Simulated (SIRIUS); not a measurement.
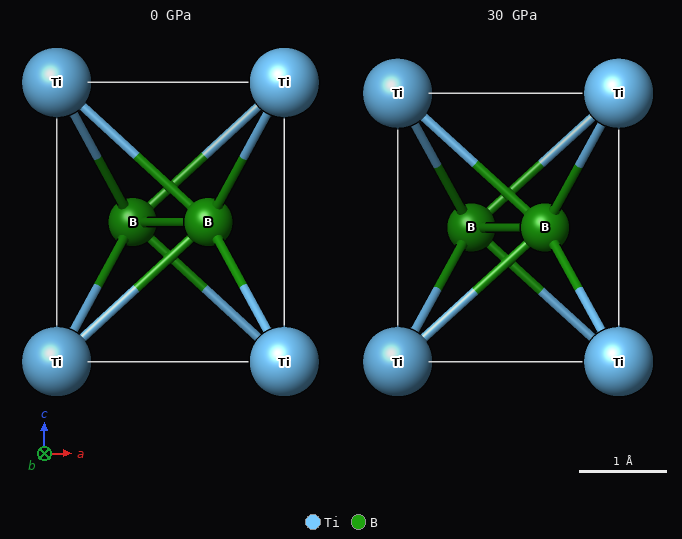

A crystal of TiB2 (set up in P6/mmm), relaxed (cell and atoms) at several target pressures. The picture shows the first and the last member. Style: ball-and-stick. Shown: the cell of the calculation, along the b axis.

Computed with SIRIUS 7.10.0: PBE, dojo-sr-pbe-0.4.1-standard. Settings: plane-wave cutoff 1152 eV; k-point mesh 4 × 4 × 4; occupations fermi-dirac; smearing width 0.05 eV; optimiser BFGS; no spin polarisation.

| pressure (GPa) | volume (Å³/atom) | a (Å) | c (Å) |
| --- | --- | --- | --- |
| 0 | 8.561 | 3.033 | 3.223 |
| 5 | 8.394 | 3.016 | 3.197 |
| 10 | 8.250 | 3.000 | 3.175 |
| 20 | ? | ? | ? |
| 30 | 7.758 | 2.945 | 3.098 |

Q: One row is withheld. What does the calculation give there?

A: Murnaghan's form V = V₀(1 + B′P/B₀)^(−1/B′), with V₀ = 8.561 Å³ from the row at zero pressure, fits the other rows with B₀ = 249 GPa and B′ = 3.98 (largest miss 0.003 Å³). At 20 GPa it gives 8.561 × (1 + 3.98 × 20/249)^(−1/3.98) = 7.985 Å³ per atom. The calculation gives 7.987 Å³/atom (a = 2.971 Å, c = 3.134 Å). The estimate is 0.002 Å³/atom too low. From the first member to the last: Ti–Ti 3.223 → 3.098 Å, Ti–Ti 3.033 → 2.945 Å, B–Ti 2.380 → 2.300 Å.

The whole series:

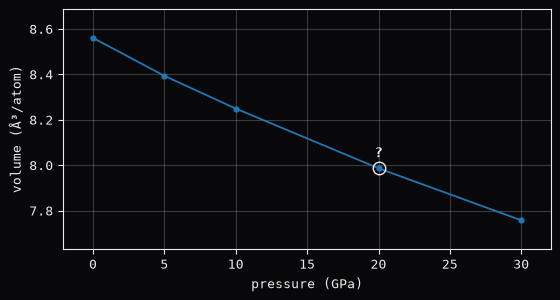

Whether another phase lies lower wasn't checked.

Run times: 5 timed runs behind this (PBE cell relaxation; inputs of 3 atoms) took 35 to 79 s of wall time each (median 69 s), on one thread of Arm Neoverse V2. The hosts were shared, so the times are rough.
